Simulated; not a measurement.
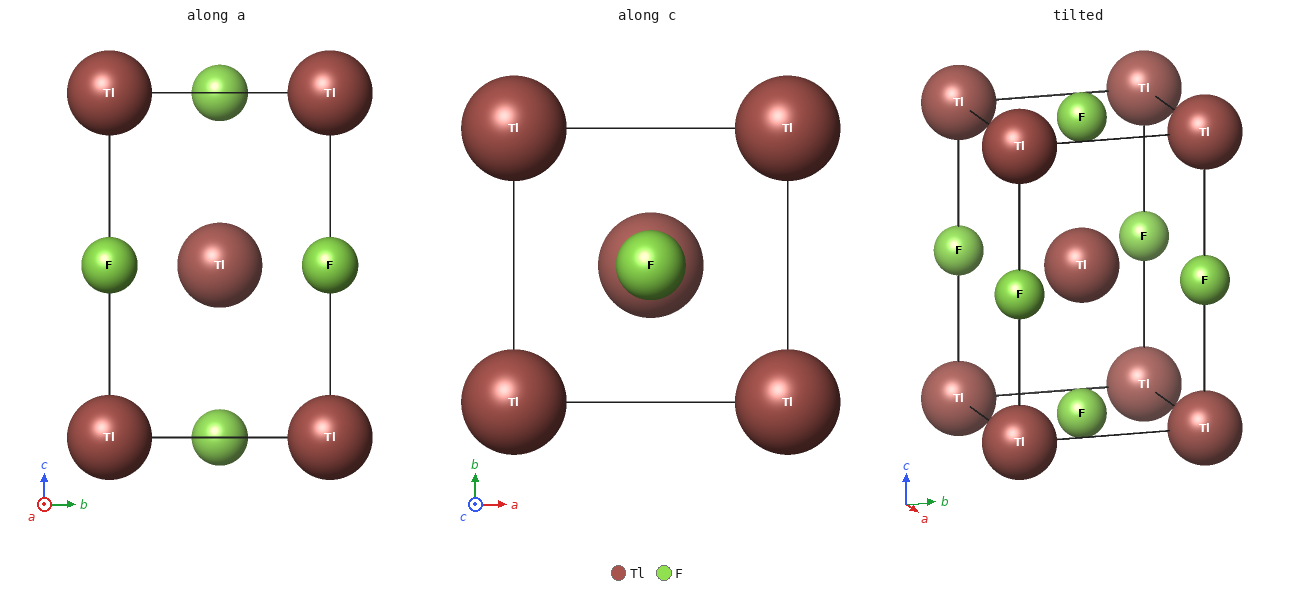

The image is a spheres-only drawing of a crystal, viewed along the a axis, along the c axis and slightly off an axis. Atoms at the boundary of the conventional unit cell (the box) are drawn once for each face, edge or corner they touch. Cell: a = 4.073 Å, b = 4.073 Å, c = 6.360 Å, α = 90.00°, β = 90.00°, γ = 90.00°.

- Chemical formula TlF.
- The lattice is body-centred tetragonal and the space group I4/mmm (No. 139).
- Counting shared atoms by their share gives 2 Tl, 2 F, or 4 atoms.

The cell started as a structure as deposited in the Crystallography Open Database. The cell was then strained or its atoms displaced on purpose. The program was used for an electronic-structure calculation on it.

At this level of theory the cell isn't at rest (stretched, at -6 GPa), so its distances can differ from those at equilibrium, the more so the softer the solid.

Time and hardware: the LDA single point behind this (2 atoms in its input) took 2.9 s of wall time on one thread (processor not recorded). The program was a development build.
